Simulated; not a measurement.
# EuF₂: what the fields show

Input

```
crystal:
  lattice:
    - [0.0, 2.9548379594, 2.9548379594]
    - [2.9548379594, 0.0, 2.9548379594]
    - [2.9548379594, 2.9548379594, 0.0]
  atoms:
    - { symbol: Eu, position: [0.0, 0.0, 0.0], spin: 7.0 }
    - { symbol: F, position: [0.75, 0.75, 0.75] }
    - { symbol: F, position: [0.25, 0.25, 0.25] }
hamiltonian:
  xc: pbe
  pseudopotentials: { kind: paw }
magnetization:
  spin_polarized: true
kpoints:
  mp_grid: { grid: [8, 8, 8] }
scf:
  occupations: { method: fermi_dirac, width: 0.05 }
output:
  forces: true
  stress: true
  eigenvalues: true
  write_density: true
  write_potential: true
  elf: true
  volumetric_format: npy
```

Command:

```sh
dft run input.yaml --threads 2 --pin off --max-ram 5120MiB --backend cpu --events-out ev --progress --plain --runs-dir out
```

Below, planes, directions and counts refer to the conventional cell (a = 5.91 Å, b = 5.91 Å, c = 5.91 Å, α = 90.00°, β = 90.00°, γ = 90.00°).

Space group Fm-3m; no Hubbard U on the f states and no spin–orbit coupling; spin-polarised.

All numbers below come from Kohn-Sham DFT of a periodic cell, PBE, built-in PAW.

Core electrons are frozen (PAW), and the valence fields are smoothed inside the atomic spheres.

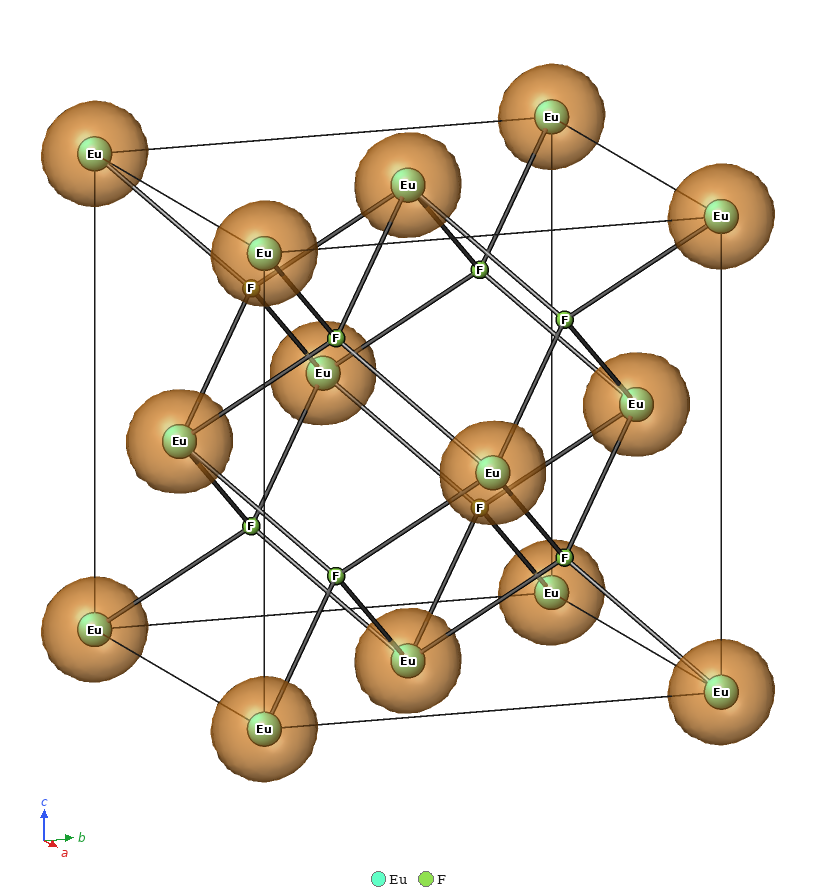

Figure 1. Isosurface of the spin density at +1.5 e/Å³ (orange), seen slightly off an axis. Sticks mark near contacts.

Describe the spin distribution.

Answer. The spin density sits on Eu: +6.8 μB (×4) in one cell of 12 atoms: parallel moments, as they must be, since the calculation's own cell holds one magnetic site. The cell of the calculation (3 atoms) carries 7.0 μB of net spin moment.

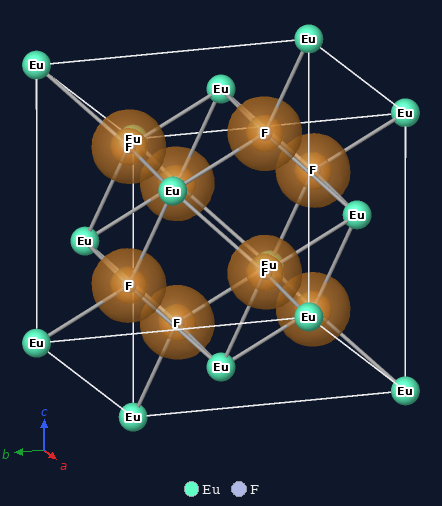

Figure 2. Isosurface of the ELF at 0.75 (orange), seen at an oblique angle. Only the valence region is drawn (cores and ρ < 0.01 e/Å³ removed). Sticks mark near contacts.

Where are the electrons localised?

Answer. The surface consists of eight regions wrapped around F (the valence shell of each), counted in one cell of 12 atoms. Regions shared between cells count once. Profiles from the grid: Eu–F (2.56 Å): the ELF is about 0.10 at the midpoint: no shared electron pair shows on this line.

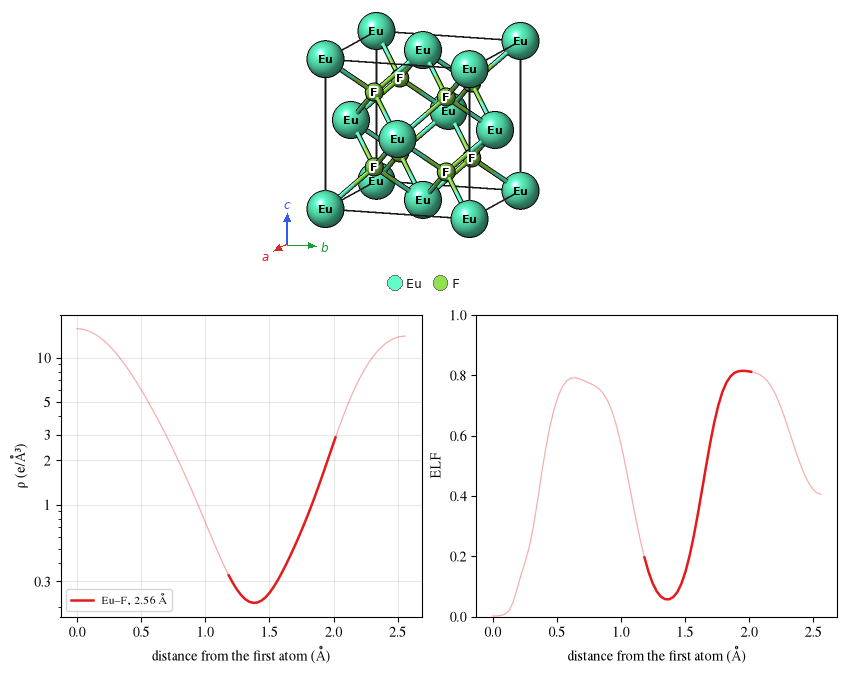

Figure 3. Valence pseudo-density and electron localisation function along straight lines between neighbouring atoms. Thin, pale parts lie inside the atomic spheres. The structure is drawn too.

What can be read from the curves?

Answer. Eu–F (2.56 Å): ρ is about 0.24 e/Å³ halfway; the ELF is about 0.10 at the midpoint; no shared electron pair shows on this line.

Does the calculation give a band gap?

Answer. It has no gap at the Fermi level in this calculation; for some compounds with open d or f shells that is a failure of the functional, or of the magnetic order tried, and not a property.

Run time: the PBE single point behind this (3 atoms in its input) took 4.2 s of wall time on 2 threads of Arm Neoverse V1, with a peak memory of 0.37 GiB. The host was shared with other jobs. The program was a development build.
